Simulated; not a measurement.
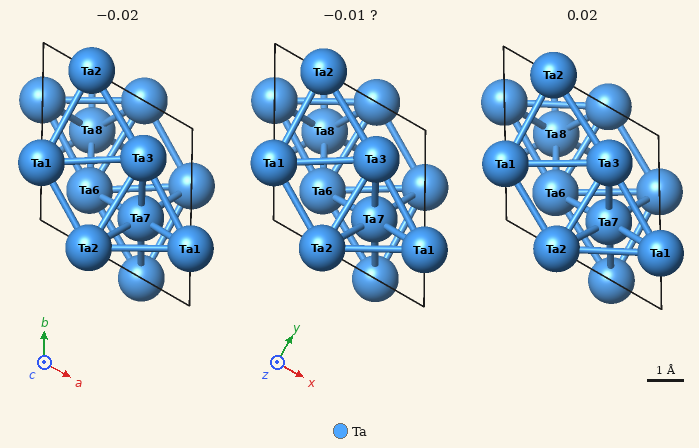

Crystalline Ta (P6_322): the cell is strained along x and oppositely along y, with the atoms kept at their fractional coordinates. x, y and z are the Cartesian axes of the input. The picture is a ball-and-stick view of the cell of the calculation, seen along the c axis.

These are results of DFT PBEsol, scalar-relativistic, plane waves, PAW, not measurements. (plane-wave cutoff 420 eV; k-point mesh 12 × 12 × 6; occupations gaussian; smearing width 0.15 eV; no spin polarisation). Energies (free energies at the smearing named) are counted from the relaxed crystal.

| strain | ΔE (meV/atom) |
| --- | --- |
| −0.020 | 2.23 |
| −0.015 | 1.31 |
| −0.010 | ? |
| −0.005 | 0.15 |
| 0.000 | 0.00 |
| 0.005 | 0.15 |
| 0.010 | 0.60 |
| 0.015 | 1.34 |
| 0.020 | 2.32 |

One row is withheld. What is its energy?

Answer. A straight line between the two neighbours gives 0.73 meV/atom. A cubic through the four nearest rows (−0.020, −0.015, −0.005, 0.000) gives, with Lagrange weights, (−0.1667)(2.23) + (0.6667)(1.31) + (0.6667)(0.15) + (−0.1667)(0.00) = 0.60 meV/atom. The calculation gives 0.60 meV/atom, so the cubic is right to the digits shown and the straight line 0.13 meV/atom too high, as the curve bends upwards here.

The whole profile:

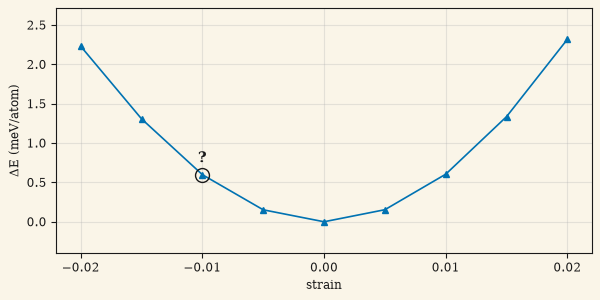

Time and hardware: 9 of the runs behind this (PBEsol single point; inputs of 8 atoms) took 21 to 24 s of wall time each (median 24 s), on 2 threads of AMD EPYC 9R45 (Zen 5) or Intel Xeon 6975P-C (Granite Rapids). Launch command: `dft run input.yaml --threads 2 --pin off --max-ram 5120MiB --backend cpu --events-out ev --progress --plain --runs-dir out`. The hosts were shared, and the program was a development build.
